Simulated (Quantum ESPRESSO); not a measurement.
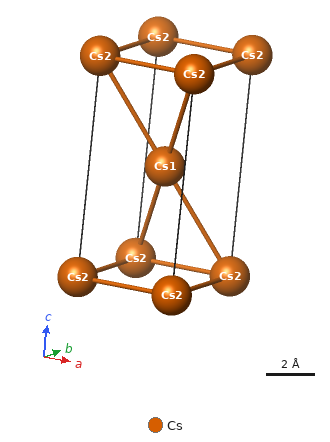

Figure 1. The structure as given in the input (ball-and-stick view of the cell of the calculation, seen slightly off an axis; atoms are numbered from 1 in the order of the input). An atom can appear more than once, as a periodic image.

**Geometry relaxation, with input and output: Cs**

System: Cs (P-1, 2 atoms in the cell).
Method: Kohn-Sham DFT of a periodic cell, LDA, GBRV 1.5 PBE, no spin polarisation (Quantum ESPRESSO 7.5).

The structure derives from a Materials Project entry.

## Input
```
&CONTROL
  calculation = 'relax'
  prefix = 'pwscf'
  outdir = './tmp'
  pseudo_dir = './pseudo'
  tprnfor = .true.
  disk_io = 'low'
  nstep = 40
  forc_conv_thr = 0.0004
  etot_conv_thr = 1d-05
/
&SYSTEM
  ibrav = 0
  A = 4.88041595
  nat = 2
  ntyp = 1
  ecutwfc = 45
  ecutrho = 360
  nbnd = 15
  input_dft = 'pz'
  occupations = 'smearing'
  smearing = 'fd'
  degauss = 0.00999582
/
&ELECTRONS
  conv_thr = 4d-10
  electron_maxstep = 120
  mixing_beta = 0.5
/
&IONS
  ion_dynamics = 'bfgs'
/
ATOMIC_SPECIES
Cs   132.9055 cs_pbe_v1.uspp.F.UPF
CELL_PARAMETERS alat
  -0.0478684998   -0.7511461272   -0.6583981351
   0.1318985567    0.8090869017   -0.7163389096
   1.9191273400    0.1797670586   -0.0840300569
ATOMIC_POSITIONS alat
Cs     0.9999881425    0.1203267274   -0.7301468717
Cs     0.1334891126    0.8076140909   -0.7155755887
K_POINTS automatic
4 4 2 0 0 0
```

Launch command:
```bash
OMP_NUM_THREADS=1 pw.x -in pw.in > pw.out
```

## Log
```
This program is part of the open-source Quantum ESPRESSO suite
     for quantum simulation of materials; please cite
         "P. Giannozzi et al., J. Phys.:Condens. Matter 21 395502 (2009);
         "P. Giannozzi et al., J. Phys.:Condens. Matter 29 465901 (2017);
         "P. Giannozzi et al., J. Chem. Phys. 152 154105 (2020);
          URL
     in publications or presentations arising from this work. More details at

     IMPORTANT: XC functional enforced from input :
     Exchange-correlation= PZ
                           (   1   1   0   0   0   0   0)
     Any further DFT definition will be discarded
     Please, verify this is what you really want

     Message from routine setup:
     using ibrav=0 with symmetry is DISCOURAGED, use correct ibrav instead

     G-vector sticks info
     --------------------
     sticks:   dense  smooth     PW     G-vecs:    dense   smooth      PW
     Sum        2629    1317    383               183561    64921   10159

     Using Slab Decomposition

     bravais-lattice index     =            0
     lattice parameter (alat)  =       9.2226  a.u.
     unit-cell volume          =    1590.9578 (a.u.)^3
     number of atoms/cell      =            2
     number of atomic types    =            1
     number of electrons       =        18.00
     number of Kohn-Sham states=           15
     kinetic-energy cutoff     =      45.0000  Ry
     charge density cutoff     =     360.0000  Ry
     scf convergence threshold =      4.0E-10
     mixing beta               =       0.5000
     number of iterations used =            8  plain     mixing
     energy convergence thresh.=      1.0E-05
     force convergence thresh. =      4.0E-04
     Exchange-correlation= PZ
                           (   1   1   0   0   0   0   0)
     nstep                     =           40

     celldm(1)=   9.222650  celldm(2)=   0.000000  celldm(3)=   0.000000
     celldm(4)=   0.000000  celldm(5)=   0.000000  celldm(6)=   0.000000

     crystal axes: (cart. coord. in units of alat)
               a(1) = (  -0.047868  -0.751146  -0.658398 )
               a(2) = (   0.131899   0.809087  -0.716339 )
               a(3) = (   1.919127   0.179767  -0.084030 )

     reciprocal axes: (cart. coord. in units 2 pi/alat)
               b(1) = (  0.029972 -0.672381 -0.753919 )
               b(2) = ( -0.089481  0.625002 -0.706539 )
               b(3) = (  0.527968 -0.059726  0.029754 )

     PseudoPot. # 1 for Cs read from file:
     cs_pbe_v1.uspp.F.UPF
     Pseudo is Ultrasoft + core correction, Zval =  9.0
     Generated by new atomic code, or converted to UPF format
     Using radial grid of  905 points,  6 beta functions with:
                l(1) =   0
                l(2) =   0
                l(3) =   1
                l(4) =   1
                l(5) =   2
                l(6) =   2
     Q(r) pseudized with  6 coefficients,  rinner =    1.500   1.500   1.500
                                                       1.500   1.500

     atomic species   valence    mass     pseudopotential
     Cs                9.00   132.90550     Cs( 1.00)

      2 Sym. Ops., with inversion, found ( 1 have fractional translation)

   Cartesian axes

     site n.     atom                  positions (alat units)
         1        Cs     tau(   1) = (   0.9999881   0.1203267  -0.7301469  )
         2        Cs     tau(   2) = (   0.1334891   0.8076141  -0.7155756  )

     number of k points=    20  Fermi-Dirac smearing, width (Ry)=  0.0100
                       cart. coord. in units 2pi/alat
        k(    1) = (   0.0000000   0.0000000   0.0000000), wk =   0.0625000
        k(    2) = (  -0.2639838   0.0298632  -0.0148772), wk =   0.0625000
        k(    3) = (  -0.0223702   0.1562504  -0.1766349), wk =   0.1250000
        k(    4) = (  -0.2863540   0.1861137  -0.1915121), wk =   0.1250000
        k(    5) = (   0.0447405  -0.3125008   0.3532697), wk =   0.0625000
        k(    6) = (  -0.2192434  -0.2826376   0.3383925), wk =   0.0625000
        k(    7) = (   0.0074930  -0.1680952  -0.1884796), wk =   0.1250000
        k(    8) = (  -0.2564908  -0.1382320  -0.2033569), wk =   0.1250000
        k(    9) = (  -0.0148772  -0.0118448  -0.3651145), wk =   0.1250000
        k(   10) = (  -0.2788610   0.0180185  -0.3799917), wk =   0.1250000
        k(   11) = (   0.0522335  -0.4805960   0.1647901), wk =   0.1250000
        k(   12) = (  -0.2117504  -0.4507328   0.1499129), wk =   0.1250000
        k(   13) = (   0.0298632  -0.3243456  -0.0118448), wk =   0.1250000
        k(   14) = (  -0.2341206  -0.2944824  -0.0267220), wk =   0.1250000
        k(   15) = (  -0.0149860   0.3361904   0.3769593), wk =   0.0625000
        k(   16) = (  -0.2789698   0.3660536   0.3620820), wk =   0.0625000
        k(   17) = (  -0.0373562   0.4924408   0.2003244), wk =   0.1250000
        k(   18) = (  -0.3013400   0.5223040   0.1854472), wk =   0.1250000
        k(   19) = (   0.0297545   0.0236895   0.7302290), wk =   0.0625000
        k(   20) = (  -0.2342294   0.0535527   0.7153518), wk =   0.0625000

     Dense  grid:   183561 G-vectors     FFT dimensions: (  60,  64, 108)

     Smooth grid:    64921 G-vectors     FFT dimensions: (  40,  48,  80)

     Initial potential from superposition of free atoms

     starting charge      17.9212, renormalised to      18.0000
     Starting wfcs are   26 randomized atomic wfcs

     Self-consistent Calculation

     iteration #  1     ecut=    45.00 Ry     beta= 0.50
     Davidson diagonalization with overlap
     ethr =  1.00E-02,  avg # of iterations =  2.0

     Threshold (ethr) on eigenvalues was too large:
     Diagonalizing with lowered threshold

     Davidson diagonalization with overlap
     ethr =  2.23E-05,  avg # of iterations =  5.1

     total energy              =    -125.44304120 Ry
     estimated scf accuracy    <       0.00451596 Ry

     iteration #  2     ecut=    45.00 Ry     beta= 0.50
     Davidson diagonalization with overlap
     ethr =  2.51E-05,  avg # of iterations =  2.0

     total energy              =    -125.44344513 Ry
     estimated scf accuracy    <       0.00032293 Ry

     iteration #  3     ecut=    45.00 Ry     beta= 0.50
     Davidson diagonalization with overlap
     ethr =  1.79E-06,  avg # of iterations =  5.0

     total energy              =    -125.44350707 Ry
     estimated scf accuracy    <       0.00002810 Ry

     iteration #  4     ecut=    45.00 Ry     beta= 0.50
     Davidson diagonalization with overlap
     ethr =  1.56E-07,  avg # of iterations =  4.0

     total energy              =    -125.44351671 Ry
     estimated scf accuracy    <       0.00000850 Ry

     iteration #  5     ecut=    45.00 Ry     beta= 0.50
     Davidson diagonalization with overlap
     ethr =  4.72E-08,  avg # of iterations =  1.9

     total energy              =    -125.44351773 Ry
     estimated scf accuracy    <       0.00000033 Ry

     iteration #  6     ecut=    45.00 Ry     beta= 0.50
     Davidson diagonalization with overlap
     ethr =  1.83E-09,  avg # of iterations =  3.0

     total energy              =    -125.44351780 Ry
     estimated scf accuracy    <       0.00000006 Ry

     iteration #  7     ecut=    45.00 Ry     beta= 0.50
     Davidson diagonalization with overlap
     ethr =  3.17E-10,  avg # of iterations =  4.0

     total energy              =    -125.44351782 Ry
     estimated scf accuracy    <          4.5E-09 Ry

     iteration #  8     ecut=    45.00 Ry     beta= 0.50
     Davidson diagonalization with overlap
     ethr =  2.50E-11,  avg # of iterations =  2.4

     total energy              =    -125.44351782 Ry
     estimated scf accuracy    <          4.1E-10 Ry

     iteration #  9     ecut=    45.00 Ry     beta= 0.50
     Davidson diagonalization with overlap
     ethr =  2.28E-12,  avg # of iterations =  4.0

     End of self-consistent calculation

          k = 0.0000 0.0000 0.0000 (  8123 PWs)   bands (ev):

   -21.9442 -21.9395  -8.8044  -8.6974  -8.6973  -8.6777  -8.6573  -8.6382
     0.2671   1.8144   2.6629   3.2721   3.5757   4.0895   4.9610

          k =-0.2640 0.0299-0.0149 (  8120 PWs)   bands (ev):

   -21.9420 -21.9417  -8.7459  -8.7422  -8.6953  -8.6952  -8.6483  -8.6475
     0.8409   0.8500   3.4216   3.4425   3.4738   3.4746   4.9589

          k =-0.0224 0.1563-0.1766 (  8099 PWs)   bands (ev):

   -21.9420 -21.9387  -8.7845  -8.7426  -8.7419  -8.6958  -8.6524  -8.6386
     0.7302   2.1513   2.7340   3.1156   3.3953   3.9786   4.7247

          k =-0.2864 0.1861-0.1915 (  8104 PWs)   bands (ev):

   -21.9416 -21.9390  -8.7828  -8.7531  -8.7267  -8.7023  -8.6514  -8.6396
     1.0492   1.4394   3.0501   3.1936   3.4738   3.7187   4.6713

          k = 0.0447-0.3125 0.3533 (  8094 PWs)   bands (ev):

   -21.9389 -21.9387  -8.7933  -8.7932  -8.7340  -8.7309  -8.6431  -8.6423
     1.8659   1.8739   2.6831   2.6882   3.4309   3.4547   5.1319

          k =-0.2192-0.2826 0.3384 (  8110 PWs)   bands (ev):

   -21.9407 -21.9369  -8.8148  -8.8021  -8.7483  -8.6848  -8.6509  -8.6344
     1.5788   2.0895   2.4269   3.0711   3.1209   3.9213   4.9871

          k = 0.0075-0.1681-0.1885 (  8109 PWs)   bands (ev):

   -21.9387 -21.9354  -8.7750  -8.7634  -8.7508  -8.6921  -8.6868  -8.6795
     0.8080   2.3851   2.6866   3.3209   3.7352   3.9129   4.6598

          k =-0.2565-0.1382-0.2034 (  8111 PWs)   bands (ev):

   -21.9373 -21.9368  -8.7746  -8.7719  -8.7186  -8.7124  -8.6878  -8.6828
     1.2658   1.3851   3.3191   3.3507   3.5696   3.7359   4.8400

          k =-0.0149-0.0118-0.3651 (  8096 PWs)   bands (ev):

   -21.9367 -21.9344  -8.7777  -8.7541  -8.7429  -8.7333  -8.7282  -8.6921
     1.3287   2.6327   2.8948   3.3629   3.3979   3.9162   4.0527

          k =-0.2789 0.0180-0.3800 (  8102 PWs)   bands (ev):

   -21.9363 -21.9348  -8.7736  -8.7568  -8.7440  -8.7415  -8.7148  -8.6976
     1.6729   1.9138   3.1215   3.3595   3.5250   3.5968   4.4760

          k = 0.0522-0.4806 0.1648 (  8104 PWs)   bands (ev):

   -21.9342 -21.9340  -8.7909  -8.7801  -8.7573  -8.7453  -8.7129  -8.7097
     2.1023   2.3487   2.7233   3.0040   3.4940   3.6529   4.4850

          k =-0.2118-0.4507 0.1499 (  8122 PWs)   bands (ev):

   -21.9354 -21.9328  -8.7925  -8.7856  -8.7533  -8.7418  -8.7349  -8.6880
     2.1052   2.5127   2.5918   2.9112   3.6585   3.9506   3.9655

          k = 0.0299-0.3243-0.0118 (  8103 PWs)   bands (ev):

   -21.9368 -21.9345  -8.7689  -8.7563  -8.7461  -8.7314  -8.7224  -8.6928
     1.1367   2.3927   2.9048   3.6420   3.6930   3.9600   4.0605

          k =-0.2341-0.2945-0.0267 (  8102 PWs)   bands (ev):

   -21.9367 -21.9345  -8.7796  -8.7542  -8.7371  -8.7331  -8.7202  -8.6936
     1.3859   1.8619   3.3061   3.4325   3.7419   3.8144   4.0168

          k =-0.0150 0.3362 0.3770 (  8112 PWs)   bands (ev):

   -21.9323 -21.9323  -8.8615  -8.8614  -8.7195  -8.7186  -8.6762  -8.6760
     2.0982   2.1001   2.9121   2.9143   3.5016   3.5111   4.6641

          k =-0.2790 0.3661 0.3621 (  8110 PWs)   bands (ev):

   -21.9326 -21.9320  -8.8702  -8.8689  -8.7175  -8.7036  -8.6791  -8.6726
     1.9551   2.0775   2.8382   3.0486   3.3640   3.8295   4.6270

          k =-0.0374 0.4924 0.2003 (  8121 PWs)   bands (ev):

   -21.9309 -21.9308  -8.8601  -8.8578  -8.7222  -8.7215  -8.7123  -8.7068
     2.2187   2.4350   2.7966   3.0840   3.4041   3.7298   4.3025

          k =-0.3013 0.5223 0.1854 (  8124 PWs)   bands (ev):

   -21.9311 -21.9306  -8.8601  -8.8600  -8.7223  -8.7208  -8.7149  -8.7026
     2.3124   2.5159   2.7757   2.8205   3.6439   3.9554   4.2527

          k = 0.0298 0.0237 0.7302 (  8118 PWs)   bands (ev):

   -21.9294 -21.9294  -8.8625  -8.8540  -8.7664  -8.7553  -8.7054  -8.7028
     2.2917   2.4587   2.7572   3.1468   3.5907   4.3019   4.5168

          k =-0.2342 0.0536 0.7154 (  8134 PWs)   bands (ev):

   -21.9294 -21.9294  -8.8516  -8.8514  -8.7633  -8.7630  -8.7094  -8.7088
     2.5595   2.5623   3.1756   3.1781   3.5749   3.5883   3.8247

     the Fermi energy is     1.9529 ev

!    total energy              =    -125.44351782 Ry
     estimated scf accuracy    <          1.3E-10 Ry
     smearing contrib. (-TS)   =      -0.01038907 Ry
     internal energy E=F+TS    =    -125.43312874 Ry

     The total energy is F=E-TS. E is the sum of the following terms:
     one-electron contribution =     -36.28688037 Ry
     hartree contribution      =      20.56787346 Ry
     xc contribution           =     -59.55145877 Ry
     ewald contribution        =     -50.16266307 Ry

     convergence has been achieved in   9 iterations

     Forces acting on atoms (cartesian axes, Ry/au):

     atom    1 type  1   force =     0.00014657   -0.00006387    0.00003750
     atom    2 type  1   force =    -0.00014657    0.00006387   -0.00003750

     Total force =     0.000232     Total SCF correction =     0.000026
     SCF correction compared to forces is large: reduce conv_thr to get better values

     BFGS Geometry Optimization
     Energy error            =      5.4E-08 Ry
     Gradient error          =      1.5E-04 Ry/Bohr

     bfgs converged in   1 scf cycles and   0 bfgs steps
     (criteria: energy <  1.0E-05 Ry, force <  4.0E-04 Ry/Bohr)

     End of BFGS Geometry Optimization

     Final energy             =    -125.4435178195 Ry
Begin final coordinates

ATOMIC_POSITIONS (alat)
Cs               0.9999881425        0.1203267274       -0.7301468717
Cs               0.1334891126        0.8076140909       -0.7155755887
End final coordinates

=------------------------------------------------------------------------------=
   JOB DONE.
=------------------------------------------------------------------------------=
```

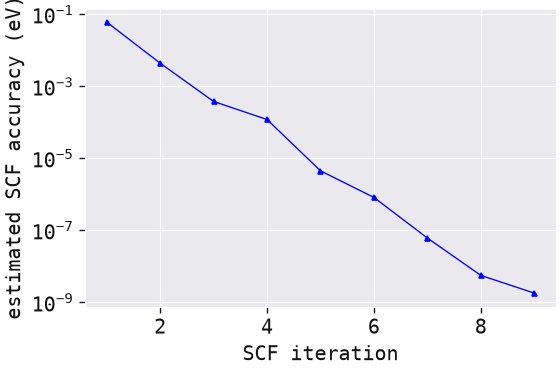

Figure 2. Convergence of the self-consistent field: estimated SCF accuracy against the iteration. The field takes 9 iterations in all.

## Key numbers

```csv
quantity,value
outcome,converged
space group (tolerance 0.01 Å),P-1 (2)
electrons treated,18
free energy,−1706.7460 eV
Fermi energy,1.953 eV
gap on the k-point mesh,none (metallic)
final volume,235.76 Å³
largest force (length of the vector),0.004 eV/Å
hardware,"1 thread of Intel Xeon @ 2.50GHz (Skylake/Cascade Lake), 16 GiB of memory available, shared host"
wall time,62 s
peak memory,0.67 GiB
```

Further notes kept with the run: potentials made for another functional. Notes on the run: SCF correction compared to forces is large. Points of doubt noted for this run: coarse mesh; potentials made for another functional.
